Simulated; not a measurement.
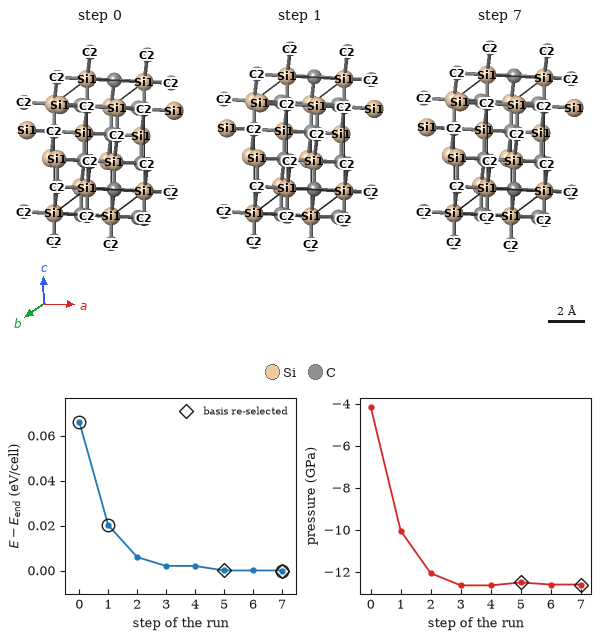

Frames of a relaxation of a crystal of SiC (set up in R3m), marked on the history of the run. The picture is a ball-and-stick view of the conventional cell (3 times the calculation's cell), seen from a free direction. Lengths and directions refer to the drawn axes.

Case: film's bulk on the substrate's plane, third vector and atoms relaxed.

Method: DFT PBEsol, scalar-relativistic, plane waves, PAW.

Input
```yaml
crystal:
  lattice:
    - [3.1962448315, 0.0, 0.0]
    - [-1.5981224157, 2.7680292208, 0.0]
    - [1.5981224157, -0.9226764069, 2.4065246183]
  atoms:
    - { symbol: Si, position: [0.0, 0.0, 0.0] }
    - { symbol: C, position: [0.75, 0.25, 0.75] }
basis:
  ecutwfc: 420
kpoints:
  mp_grid: { grid: [9, 9, 11] }
hamiltonian:
  xc: pbesol
scf:
  occupations: { method: gaussian, width: 0.02 }
output:
  forces: true
  stress: true
  eigenvalues: true
relax:
  adjacent_minimum: "off"
  f_tol: 0.01
  max_steps: 50
  cell: { fix: [a, b, gamma], stress_tol: 0.1 }
```

Command:
```bash
dft run input.yaml --threads 2 --pin off --max-ram 6144MiB --backend cpu --events-out ev --progress --plain --runs-dir out
```

What happens along the run?

Answer. The energy falls by 66.3 meV per cell of the calculation in 5 accepted moves (7 points after the start). Largest force component: 1 eV/Å at the start, under 0.0001 eV/Å at the end. Pressure: −4.14 GPa at the start and −12.60 GPa at the end. At 2 points the geometry stayed and the basis and grid were re-selected for the new cell (energy shift of 2.0 meV per cell of the calculation at most each time). The largest moves relative to the cell, 0.009 Å, are those of Si1 and C2. C2 goes along −c. By element the largest moves are C 0.009 Å, Si 0.009 Å. The drawn cell changes as follows: a = b unchanged at 3.196 Å, c 7.220 → 7.489 Å (+3.7 %); the volume changes by +3.7 %. Some distances before and after: Si1–C2 1.805 → 1.891 Å. The space group stays R3m (No. 160). Energy changes below include the shifts from bases selected anew. From step 0 to 1: volume +2.7 %, energy −46.0 meV per cell of the calculation. From step 1 to 7: Si and C atoms move most (0.02 Å), volume +1.0 %, energy −20.2 meV per cell of the calculation.

```
step  E − E(0), meV/atom  largest force component, eV/Å  pressure, GPa  volume, Å³/atom                      note
   0                0.00                         1.0031          -4.14           10.646                          
   1              -23.01                         0.8144         -10.04           10.934                          
   2              -30.15                         0.3911         -12.06           11.022                          
   3              -32.11                         0.0142         -12.64           11.037                          
   4              -32.12                         0.0000         -12.64           11.037                          
   5              -33.13                         0.0011         -12.50           11.037  same geometry, new basis
   6              -33.12                         0.0001         -12.60           11.043                          
   7              -33.13                         0.0000         -12.60           11.043  same geometry, new basis
```

Run time: the PBEsol cell relaxation behind this (2 atoms in its input) needed 21 s of wall time on 2 threads (processor not recorded). The program was a development build.
